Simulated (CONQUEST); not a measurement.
# Molecular dynamics of PbS (part 3 of 3)

Continued. System: PbS (4 atoms in the cell). Method: Kohn-Sham DFT of a periodic cell, WC, PseudoDojo NC PBEsol, no spin polarisation (CONQUEST 1.3); 7×6×4 k-mesh, fermi-dirac of 0.05 eV. The structure derives from a Materials Project entry. It belongs to a series of runs on one base structure; here: volume scaled by 1.08. The settings are looser than a standard set-up, so the numbers are not reference values.

Geometry of the input (Å; fractional positions):
```
3.8866  0.0000  0.0000
0.0000  4.1960  0.0000
0.0000  0.0000  7.2676
Pb 0.0000  0.0000  0.0000
Pb 0.0000  0.5000  0.5000
S  0.5000  0.0000  0.6667
S  0.5000  0.5000  0.1667
```

Log, continued
```
          Harris-Foulkes Energy            :      -162.791885888394120 Ha
          Free Energy (E-TS)               :      -162.791968488885146 Ha
          Harris-Foulkes Energy            :      -162.791887944308286 Ha
          Free Energy (E-TS)               :      -162.791971215842779 Ha
          Harris-Foulkes Energy            :      -162.791871140679234 Ha
          Free Energy (E-TS)               :      -162.791954202837104 Ha
      PulayMixSC: Reached SCF tolerance of  0.92228E-05 after      3 iterations
      | Number of electrons      =        40.000027
      | GS Energy as E-(1/2)TS   =      -162.791912671758155 Ha
      | Free Energy as E-TS      =      -162.791954202837104 Ha
      |* Harris-Foulkes energy   =      -162.791871140679234 Ha
      |* DFT total energy        =      -162.791868862246872 Ha

      force: Maximum force :        0.00475696(Ha/a0) on atom         1 in z direction
      force: Force Residual:        0.00320931 Ha/a0
      force: Total stress:          4.46365013     3.39843580     2.99419085 GPa
      force: Average pressure:     -3.61875892 GPa

      get_E_and_F: Change in energy during last step of electronic optimisation:  0.16804E-04
    integrate_pt: second call

    MD step:     14 KE:         0.00086518 Ha IntEnergy:        -162.79187114 Ha TotalEnergy:        -162.79100596 Ha
    Ionic temperature       :     45.53428928 K
    Maximum force:               0.00475696 Ha/a0
    Force Residual:              0.00320931 Ha/a0
    Energy change:               0.00017702 Ha
    Conserved quantity H'   :   -162.78958869 Ha
    Components of conserved quantity
    Kinetic energy          :      0.00086518 Ha
    Potential energy        :   -162.79187114 Ha
    Nose-Hoover energy      :      0.00141381 Ha

      Simulation cell dimensions:     7.3446 a0 x     7.9292 a0 x    13.7338 a0

      Atomic coordinates (a0)
         Atom         X         Y         Z  Species
            1    0.0025    7.9168   13.7166        1
            2    7.3413    3.9665    6.8727        1
            3    3.7076    0.0205    9.1605        2
            4    3.6423    4.0126    2.3594        2
    get_T_and_KE: KE:     0.000871 Ha
    get_T_and_KE: T:     45.860337 K
    get_P_and_stress:  P:    -3.597390 GPa
    get_P_and_stress: PV:     0.000000 Ha
    write_md_data: starting

    md_run: iteration    15
    integrate_pt: first call
    update_pos_and_box: starting

    Screened ion int: energy:    -123.182916989057 Ha

          Harris-Foulkes Energy            :      -162.791860865431431 Ha
          Free Energy (E-TS)               :      -162.791943787605476 Ha
          Harris-Foulkes Energy            :      -162.791872554039884 Ha
          Free Energy (E-TS)               :      -162.791955625428244 Ha
          Harris-Foulkes Energy            :      -162.791852266637704 Ha
          Free Energy (E-TS)               :      -162.791935318588486 Ha
      PulayMixSC: Reached SCF tolerance of  0.28752E-05 after      3 iterations
      | Number of electrons      =        40.000026
      | GS Energy as E-(1/2)TS   =      -162.791893792613081 Ha
      | Free Energy as E-TS      =      -162.791935318588486 Ha
      |* Harris-Foulkes energy   =      -162.791852266637704 Ha
      |* DFT total energy        =      -162.791851945800147 Ha

      force: Maximum force :        0.00587497(Ha/a0) on atom         1 in z direction
      force: Force Residual:        0.00342335 Ha/a0
      force: Total stress:          4.46654863     3.36666524     2.98454927 GPa
      force: Average pressure:     -3.60592105 GPa

      get_E_and_F: Change in energy during last step of electronic optimisation:  0.20287E-04
    integrate_pt: second call

    MD step:     15 KE:         0.00085837 Ha IntEnergy:        -162.79185227 Ha TotalEnergy:        -162.79099389 Ha
    Ionic temperature       :     45.17612773 K
    Maximum force:               0.00587497 Ha/a0
    Force Residual:              0.00342335 Ha/a0
    Energy change:               0.00001887 Ha
    Conserved quantity H'   :   -162.78958009 Ha
    Components of conserved quantity
    Kinetic energy          :      0.00085837 Ha
    Potential energy        :   -162.79185227 Ha
    Nose-Hoover energy      :      0.00140610 Ha

      Simulation cell dimensions:     7.3446 a0 x     7.9292 a0 x    13.7338 a0

      Atomic coordinates (a0)
         Atom         X         Y         Z  Species
            1    0.0027    7.9160   13.7156        1
            2    7.3411    3.9666    6.8730        1
            3    3.7099    0.0217    9.1610        2
            4    3.6404    4.0157    2.3638        2
    get_T_and_KE: KE:     0.000868 Ha
    get_T_and_KE: T:     45.704241 K
    get_P_and_stress:  P:    -3.584625 GPa
    get_P_and_stress: PV:     0.000000 Ha
    write_md_data: starting

    BIBLIOGRAPHY: Please consider citing the following references in the conquest.bib file

    CONQUEST:         Bowler2002pt, Miyazaki2004, Nakata2020
    Basis:            Bowler2019, Nakata2014, Nakata2015
    DM:               Bowler:2006xr
    Pseudopotentials: Hamann2013, Bowler2019
    MD:               Arita2014, Martyna1996, Hirakawa2017
    XC functional:    Wu2006

    Warnings written to file Conquest_warnings; please check
```

File coords.dat
```
    7.3446183829     0.0000000000     0.0000000000
    0.0000000000     7.9292356465     0.0000000000
    0.0000000000     0.0000000000    13.7338390056
4
  0.0000000000   0.0000000000   0.0000000000 1 T T T
  0.0000000000   0.5000000000   0.5000000000 1 T T T
  0.5000000000   0.0000000000   0.6666666670 2 T T T
  0.5000000000   0.5000000000   0.1666666670 2 T T T
```

File coord_next.dat
```
      7.34461838290000024      0.00000000000000000      0.00000000000000000
      0.00000000000000000      7.92923564649999957      0.00000000000000000
      0.00000000000000000      0.00000000000000000     13.73383900560000015
       4
      0.00036087950092141      0.99832978819932805      0.99867029811049779     1  T  T  T
      0.99952011297913657      0.50025166026149748      0.50044214444123847     1  T  T  T
      0.50511489926134601      0.00273912068267432      0.66703493852662121     2  T  T  T
      0.49565561393404051      0.50643888570175422      0.17211178111990089     2  T  T  T
```

Trajectory as extended XYZ (Å, eV, eV/Å), 16 frames, from step=0 to step=15
```
4
Lattice="3.8866 0.0000 0.0000 0.0000 4.1960 0.0000 0.0000 0.0000 7.2676" Properties=species:S:1:pos:R:3:forces:R:3 step=0 time_fs=0.0 energy=-4429.80083 temperature=100.0 pressure_GPa=0.05
Pb    0.0000    0.0000    0.0000    0.0000   0.0000   0.0858
Pb    0.0000    2.0980    3.6338    0.0000   0.0000   0.0858
S     1.9433    0.0000    4.8451    0.0000   0.0000   0.0127
S     1.9433    2.0980    1.2113    0.0000   0.0000   0.0127
4
Lattice="3.8866 0.0000 0.0000 0.0000 4.1960 0.0000 0.0000 0.0000 7.2676" Properties=species:S:1:pos:R:3:forces:R:3 step=1 time_fs=1.0 energy=-4429.80075 temperature=90.6 pressure_GPa=-3.56
Pb    0.0001    4.1954    7.2668    0.0134  -0.0466   0.0977
Pb    3.8865    2.0981    3.6341   -0.0219  -0.0075   0.0179
S     1.9450    0.0010    4.8453    0.0206   0.0128  -0.0074
S     1.9419    2.1002    1.2146   -0.0139   0.0485   0.0999
4
Lattice="3.8866 0.0000 0.0000 0.0000 4.1960 0.0000 0.0000 0.0000 7.2676" Properties=species:S:1:pos:R:3:forces:R:3 step=2 time_fs=2.0 energy=-4429.80068 temperature=82.2 pressure_GPa=-3.59
Pb    0.0002    4.1948    7.2660    0.0013   0.0140   0.1074
Pb    3.8863    2.0982    3.6344   -0.0038   0.0040   0.0919
S     1.9465    0.0019    4.8455   -0.0008  -0.0041   0.0285
S     1.9405    2.1024    1.2178    0.0014  -0.0004  -0.0045
4
Lattice="3.8866 0.0000 0.0000 0.0000 4.1960 0.0000 0.0000 0.0000 7.2676" Properties=species:S:1:pos:R:3:forces:R:3 step=3 time_fs=3.0 energy=-4429.80054 temperature=74.4 pressure_GPa=-3.60
Pb    0.0003    4.1943    7.2652    0.0025   0.0184   0.1411
Pb    3.8862    2.0982    3.6346   -0.0059   0.0042   0.0679
S     1.9480    0.0028    4.8457   -0.0007  -0.0046   0.0361
S     1.9392    2.1044    1.2208    0.0027  -0.0073  -0.0188
4
Lattice="3.8866 0.0000 0.0000 0.0000 4.1960 0.0000 0.0000 0.0000 7.2676" Properties=species:S:1:pos:R:3:forces:R:3 step=4 time_fs=4.0 energy=-4429.80041 temperature=68.3 pressure_GPa=-3.62
Pb    0.0004    4.1938    7.2645    0.0098  -0.0147   0.1392
Pb    3.8860    2.0983    3.6349   -0.0187  -0.0015   0.0295
S     1.9495    0.0036    4.8459    0.0162   0.0045  -0.0163
S     1.9380    2.1064    1.2237   -0.0072   0.0364   0.0897
4
Lattice="3.8866 0.0000 0.0000 0.0000 4.1960 0.0000 0.0000 0.0000 7.2676" Properties=species:S:1:pos:R:3:forces:R:3 step=5 time_fs=5.0 energy=-4429.80017 temperature=63.2 pressure_GPa=-3.62
Pb    0.0005    4.1933    7.2638    0.0017   0.0335   0.1951
Pb    3.8859    2.0984    3.6351   -0.0031   0.0074   0.0409
S     1.9508    0.0044    4.8460   -0.0017  -0.0083   0.0073
S     1.9368    2.1083    1.2265    0.0070  -0.0101   0.0018
4
Lattice="3.8866 0.0000 0.0000 0.0000 4.1960 0.0000 0.0000 0.0000 7.2676" Properties=species:S:1:pos:R:3:forces:R:3 step=6 time_fs=6.0 energy=-4429.79989 temperature=58.7 pressure_GPa=-3.61
Pb    0.0006    4.1928    7.2632    0.0014   0.0374   0.1869
Pb    3.8858    2.0985    3.6354   -0.0044   0.0076   0.0593
S     1.9522    0.0052    4.8462   -0.0022  -0.0090   0.0341
S     1.9357    2.1101    1.2292    0.0091  -0.0159  -0.0323
4
Lattice="3.8866 0.0000 0.0000 0.0000 4.1960 0.0000 0.0000 0.0000 7.2676" Properties=species:S:1:pos:R:3:forces:R:3 step=7 time_fs=7.0 energy=-4429.79961 temperature=55.3 pressure_GPa=-3.61
Pb    0.0007    4.1924    7.2626    0.0094   0.0076   0.2109
Pb    3.8857    2.0985    3.6356   -0.0166   0.0038   0.0005
S     1.9535    0.0060    4.8464    0.0106  -0.0028   0.0222
S     1.9346    2.1118    1.2318   -0.0004   0.0240   0.0294
4
Lattice="3.8866 0.0000 0.0000 0.0000 4.1960 0.0000 0.0000 0.0000 7.2676" Properties=species:S:1:pos:R:3:forces:R:3 step=8 time_fs=8.0 energy=-4429.79929 temperature=52.6 pressure_GPa=-3.61
Pb    0.0008    4.1919    7.2619    0.0023   0.0498   0.2182
Pb    3.8855    2.0986    3.6358   -0.0045   0.0107   0.0536
S     1.9547    0.0067    4.8465   -0.0045  -0.0138   0.0296
S     1.9335    2.1136    1.2343    0.0125  -0.0177  -0.0350
4
Lattice="3.8866 0.0000 0.0000 0.0000 4.1960 0.0000 0.0000 0.0000 7.2676" Properties=species:S:1:pos:R:3:forces:R:3 step=9 time_fs=9.0 energy=-4429.79895 temperature=50.4 pressure_GPa=-3.61
Pb    0.0009    4.1915    7.2613    0.0094   0.0210   0.2320
Pb    3.8854    2.0987    3.6360   -0.0182   0.0050   0.0019
S     1.9560    0.0074    4.8467    0.0072  -0.0065   0.0586
S     1.9325    2.1152    1.2368    0.0028   0.0148  -0.0219
4
Lattice="3.8866 0.0000 0.0000 0.0000 4.1960 0.0000 0.0000 0.0000 7.2676" Properties=species:S:1:pos:R:3:forces:R:3 step=10 time_fs=10.0 energy=-4429.79856 temperature=48.6 pressure_GPa=-3.60
Pb    0.0010    4.1910    7.2608    0.0026   0.0606   0.2429
Pb    3.8853    2.0987    3.6362   -0.0054   0.0121   0.0497
S     1.9572    0.0081    4.8468   -0.0068  -0.0181   0.0552
S     1.9314    2.1169    1.2392    0.0158  -0.0226  -0.0712
4
Lattice="3.8866 0.0000 0.0000 0.0000 4.1960 0.0000 0.0000 0.0000 7.2676" Properties=species:S:1:pos:R:3:forces:R:3 step=11 time_fs=11.0 energy=-4429.79816 temperature=47.4 pressure_GPa=-3.61
Pb    0.0011    4.1906    7.2602    0.0108   0.0329   0.2551
Pb    3.8852    2.0988    3.6363   -0.0202   0.0067  -0.0019
S     1.9584    0.0088    4.8470    0.0062  -0.0103   0.0086
S     1.9304    2.1185    1.2416    0.0071   0.0093   0.0175
4
Lattice="3.8866 0.0000 0.0000 0.0000 4.1960 0.0000 0.0000 0.0000 7.2676" Properties=species:S:1:pos:R:3:forces:R:3 step=12 time_fs=12.0 energy=-4429.79771 temperature=46.6 pressure_GPa=-3.61
Pb    0.0011    4.1902    7.2596    0.0043   0.0721   0.2609
Pb    3.8851    2.0989    3.6365   -0.0099   0.0144   0.0482
S     1.9596    0.0095    4.8472   -0.0093  -0.0216   0.0505
S     1.9294    2.1202    1.2439    0.0202  -0.0274  -0.0788
4
Lattice="3.8866 0.0000 0.0000 0.0000 4.1960 0.0000 0.0000 0.0000 7.2676" Properties=species:S:1:pos:R:3:forces:R:3 step=13 time_fs=13.0 energy=-4429.79726 temperature=46.1 pressure_GPa=-3.61
Pb    0.0012    4.1898    7.2591    0.0121   0.0445   0.3088
Pb    3.8850    2.0989    3.6367   -0.0233   0.0099  -0.0373
S     1.9608    0.0102    4.8474    0.0031  -0.0140   0.0282
S     1.9284    2.1218    1.2462    0.0132   0.0036  -0.0169
4
Lattice="3.8866 0.0000 0.0000 0.0000 4.1960 0.0000 0.0000 0.0000 7.2676" Properties=species:S:1:pos:R:3:forces:R:3 step=14 time_fs=14.0 energy=-4429.79245 temperature=45.9 pressure_GPa=-3.60
Pb    0.0013    4.1894    7.2585    0.0049   0.1022   0.2446
Pb    3.8849    2.0990    3.6369   -0.0106   0.0068   0.0820
S     1.9620    0.0108    4.8476   -0.0108  -0.0282   0.1034
S     1.9274    2.1234    1.2486    0.0249  -0.0668  -0.1228
4
Lattice="3.8866 0.0000 0.0000 0.0000 4.1960 0.0000 0.0000 0.0000 7.2676" Properties=species:S:1:pos:R:3:forces:R:3 step=15 time_fs=15.0 energy=-4429.79193 temperature=45.7 pressure_GPa=-3.58
Pb    0.0014    4.1890    7.2580    0.0061   0.0902   0.3021
Pb    3.8847    2.0990    3.6370   -0.0126   0.0158   0.0326
S     1.9632    0.0115    4.8478   -0.0122  -0.0285   0.0751
S     1.9264    2.1250    1.2508    0.0247  -0.0343  -0.1210
```

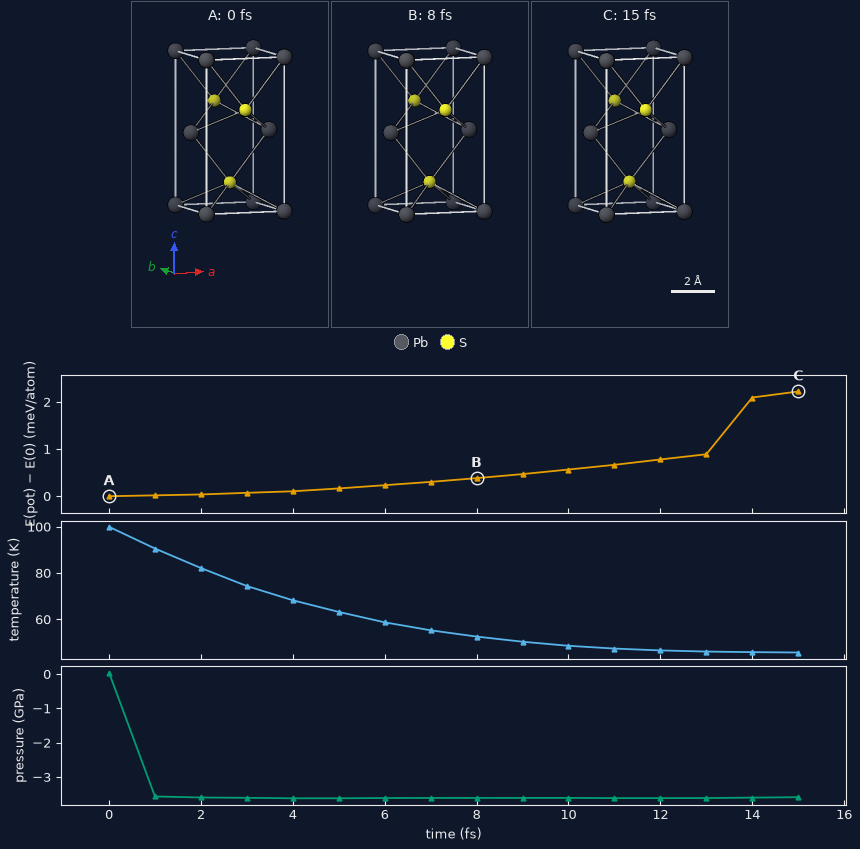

Frames of the molecular dynamics (ball-and-stick, simulation cell, seen slightly off an axis) above the curves, on which the letters mark them. The trajectory kept here has 16 frames over 15 fs. The temperature starts at 100 K, ranges from 46 to 100 K and averages 48 K over the second half. The potential energy ends 2.2 meV/atom above its first value. The conserved quantity stays within 2.4 meV/atom. With the common drift removed, the root-mean-square displacement is 0.03 Å.

Results in brief

| quantity | value |
| --- | --- |
| outcome | finished |
| mean temperature over the second half | 48 K |
| trajectory | 16 frames kept, 15 fs |
| space group of the start (tolerance 0.01 Å) | P-6m2 (187) |
| electrons treated | 40 |
| potential energy (free energy of the electrons) (last step) | −4429.7942 eV |
| Fermi energy of the self-consistent step (last step) | −4.643 eV |
| gap on the k-point mesh (last step) | none (metallic) |
| final volume (last step) | 118.52 Å³ |
| hardware | 1 thread of Intel Xeon (Sapphire Rapids), 16 GiB of memory available, shared host |
| wall time | 3.1 min |
| peak memory | 0.16 GiB |

Settings chosen away from the usual ones: volume scaled by 1.08. The settings depart from the standard set-up of this series, which can bear on the numbers. Further notes kept with the run: read_and_write: Functional in input file differs to pseudopotential but proceeding: 104 -116133. Points of doubt noted for this run: potential of other functional; small atomic basis. Spin–orbit coupling is left out, which matters for Pb. So short a trajectory is not equilibrated.
